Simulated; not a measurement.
Read the following structure.

```cif
data_structure
_symmetry_space_group_name_H-M 'P 42/m b c'
_symmetry_Int_Tables_number 135
_cell_length_a 5.0564
_cell_length_b 5.0564
_cell_length_c 12.7113
_cell_angle_alpha 90.000
_cell_angle_beta 90.000
_cell_angle_gamma 90.000
_cell_volume 324.99
loop_
_atom_site_label
_atom_site_type_symbol
_atom_site_symmetry_multiplicity
_atom_site_Wyckoff_symbol
_atom_site_fract_x
_atom_site_fract_y
_atom_site_fract_z
_atom_site_occupancy
Al1 Al 4 c 0.00000 0.50000 0.00000 1
H1 H 16 i 0.00128 0.83170 0.20342 1
N1 N 4 b 0.00000 0.00000 0.25000 1
F1 F 8 f 0.00000 0.50000 0.14081 1
F2 F 8 h 0.30458 0.30417 0.00000 1
```

Interpret the file: composition, symmetry and coordination.

Composition: AlH4NF4. Its lattice is primitive tetragonal, its space group P4_2/mbc (No. 135). Atoms per cell: 40 (4 Al, 16 H, 4 N, 16 F). The polyhedra are AlF6 octahedra; they share corners. Al is coordinated by six F in an octahedral arrangement at 1.79 to 1.83 Å. H is linked to one N at 1.04 Å. N is linked to four H in a tetrahedral arrangement at 1.04 Å. F takes two kinds of site: 8f with one Al at 1.79 Å; 8h with two Al in a bent arrangement at 1.83 Å.

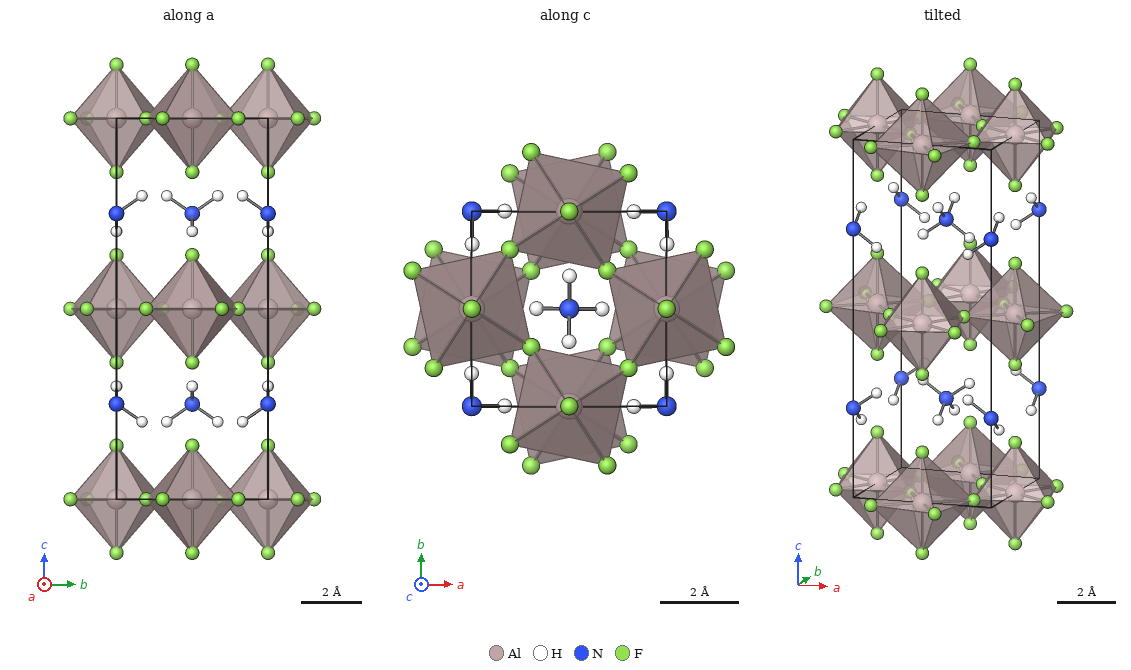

Crystal structure, polyhedral style, seen along the a axis, along the c axis and slightly off an axis. The edges of the conventional unit cell are marked. A few atoms beyond the faces are included.

The structure was taken from a structure as deposited in the Crystallography Open Database. The atoms were relaxed in a fixed cell with DFT, PBE, plane-wave PAW, scalar-relativistic.

The run behind this (40 atoms in its input) took 2.4 min of wall time on one thread of Intel Xeon Platinum 8259CL (Skylake/Cascade Lake), with a peak memory of 0.86 GiB. The command was `dft run input.yaml --threads 1 --pin off --max-ram 3072MiB --backend cpu --events-out ev --progress --plain --runs-dir out`. The host was shared, and the program was a development build.
